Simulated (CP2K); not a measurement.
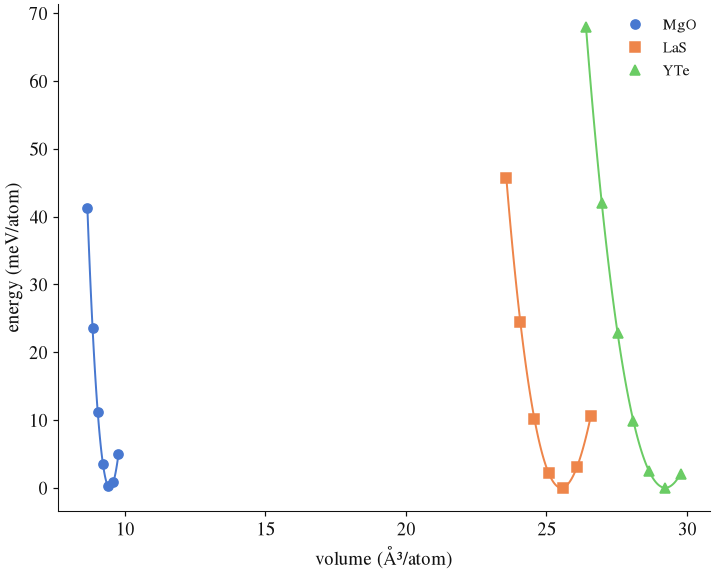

The picture above shows the energy against volume, with one curve for each compound, for LaS, MgO and YTe (all in space group Fm-3m (No. 225)).

How it was computed, with CP2K 2026.2: DFT in Gaussian orbitals with a plane-wave density, no spin polarisation; energies at scaled volumes of the given cell, shape and fractions fixed, counted from the fit's minimum, third-order Birch-Murnaghan fit. Level: r2SCAN.

```csv
setting,value
occupations,Fermi–Dirac
potentials,GTH SCAN with UZH TZVP basis
```

Settings that differ: MgO: density cutoff 19000 eV, k mesh 11×11×11, smearing width 0.05 eV; LaS: density cutoff 9180 eV, k mesh 8×8×8, smearing width 0.1 eV; YTe: density cutoff 9180 eV, k mesh 8×8×8, smearing width 0.0259 eV.

### Order the curves by fitted equilibrium volume, smallest first.

MgO 9.467, LaS 25.531, YTe 29.228 Å³/atom.

### Order the curves by fitted bulk modulus, smallest first.

YTe 66.8, LaS 84.7, MgO 169.1 GPa.

Run times: 3 timed runs behind this (r2SCAN equation of state; inputs of 2 atoms) took 5.4 to 31 min of wall time each, on one thread of AMD EPYC 9R45 (Zen 5) or Arm Neoverse V1. The hosts were shared with other jobs, which can slow a run.
